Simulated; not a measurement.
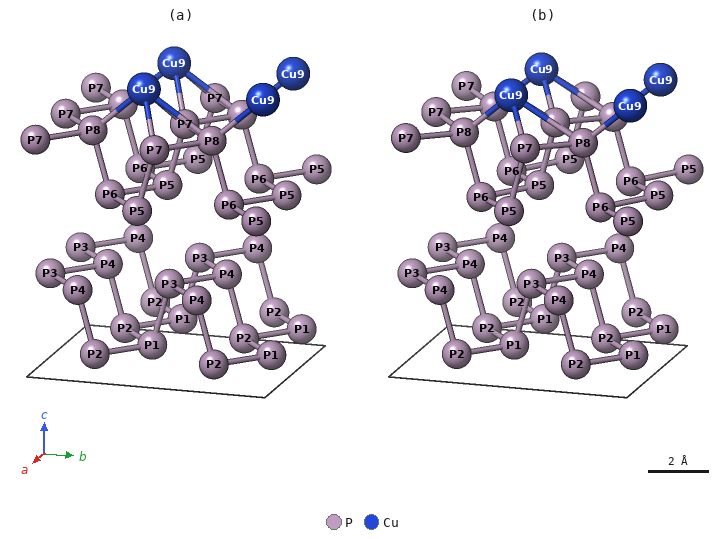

The structure of a slab of composition CuP$_{8}$ (cut from the Cmce phase) before (left) and after (right) a constrained relaxation, at one scale.

Style: ball-and-stick. Shown: the 2 × 2 repeat of the cell, outlined in the plane, without the vacuum, slightly off an axis.

Case: Cu put at a hollow P-P-P site. The slab is the (0 1 0) face of P with Cu on it. 4 atoms are held fixed.

Method: DFT PBE+D3(BJ), scalar-relativistic, plane waves, PAW. Settings: plane-wave cutoff 420 eV; k-point mesh 9 × 7 × 1; occupations gaussian; smearing width 0.1 eV; no spin polarisation; dipole correction; atoms relaxed in a fixed cell; force threshold 0.03 eV/Å; at most 70 steps.

Describe what moved and what it gained.

Answer. The atom that moves furthest is P5 (0.35 Å within the plane). Largest moves by element: P 0.35 Å, Cu 0.27 Å. The lattice vectors keep their values. Near-neighbour distances that change, for instance: P8–Cu9 2.392 → 2.189 Å, P7–Cu9 2.462 → 2.341 Å, P5–P7 2.247 → 2.290 Å, P8–Cu9 (another image) 2.849 → 2.892 Å. Bond angles that change, for instance: P8–P7–Cu9 138.3° → 147.9°, P7–Cu9–P8 81.4° → 87.8°, P5–P7–Cu9 121.3° → 115.7°. After 7 accepted moves (9 points after the start) the energy has fallen by 0.164 eV per cell of the calculation. Largest force component left free by the constraints: 0.86 eV/Å at the start, 0.013 eV/Å at the end. 2 steps only repeated the SCF at the same geometry. The run took 11 min on 1 thread of Intel(R) Xeon(R) Processor @ 2.50GHz (Skylake/Cascade Lake), with other jobs on the host, peak memory 0.63 GiB.

Limits of the set-up: the periodic images lie only 3.3 Å apart, so the values are limited by the cell's size.
